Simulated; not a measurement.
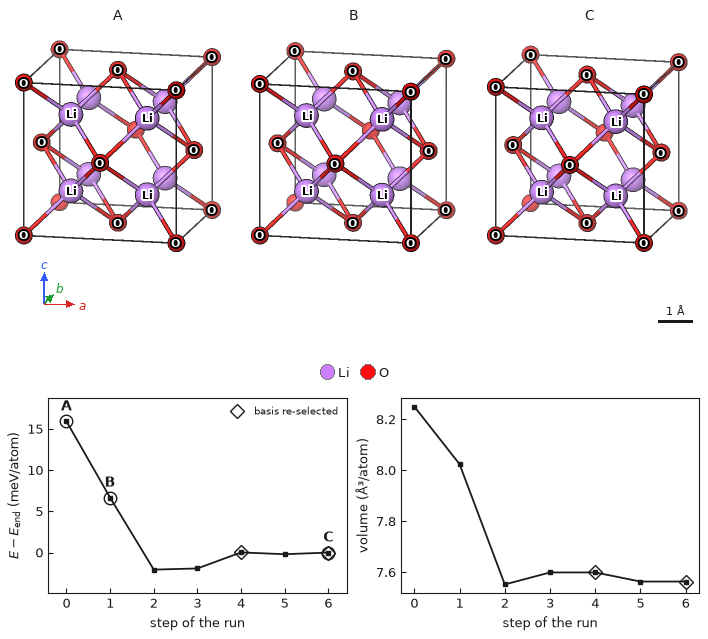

Frames of a relaxation of solid Li2O (built on the measured structure type), marked on the history of the run. The picture is a ball-and-stick view of the conventional cell (4 times the calculation's cell), seen slightly off an axis. Lengths and directions refer to the drawn axes.

Theory: DFT, LDA, plane waves, PAW. (plane-wave cutoff 420 eV; k-point mesh 8 × 8 × 8; occupations fermi dirac; smearing width 0.02 eV; no spin polarisation; cell and atoms relaxed; force threshold 0.005 eV/Å)

**What happens along the run?**

The energy falls by 15.9 meV per atom in 4 accepted moves (6 points after the start). All forces vanish by symmetry, so only the cell relaxes. Pressure: −6.89 GPa at the start and −0.02 GPa at the end. At 2 points the geometry stayed and the basis and grid were re-selected for the new cell (energy shift of 1.9 meV per atom at most each time). The atoms keep their places relative to the cell (all moves are under 0.005 Å). Cell: a = b = c 4.626 → 4.494 Å (−2.9 %). Volume −8.3 %. Some distances before and after: Li–Li 2.313 → 2.247 Å, Li–O 2.003 → 1.946 Å. The space group stays Fm-3m (No. 225). Energy changes below include the shifts from bases selected anew. From step 0 to 1: volume −2.7 %, energy −9.2 meV per atom. From step 1 to 6: volume −5.7 %, energy −6.7 meV per atom.

The LDA relaxation behind this (3 atoms in its input) needed 4.1 s of wall time on 2 threads of Arm Neoverse N1. Launch command: `dft run input.yaml --threads 2 --pin off --max-ram 2211MiB --backend cpu --events-out ev --progress --plain --runs-dir out`. The host was shared, and the program was a development build.
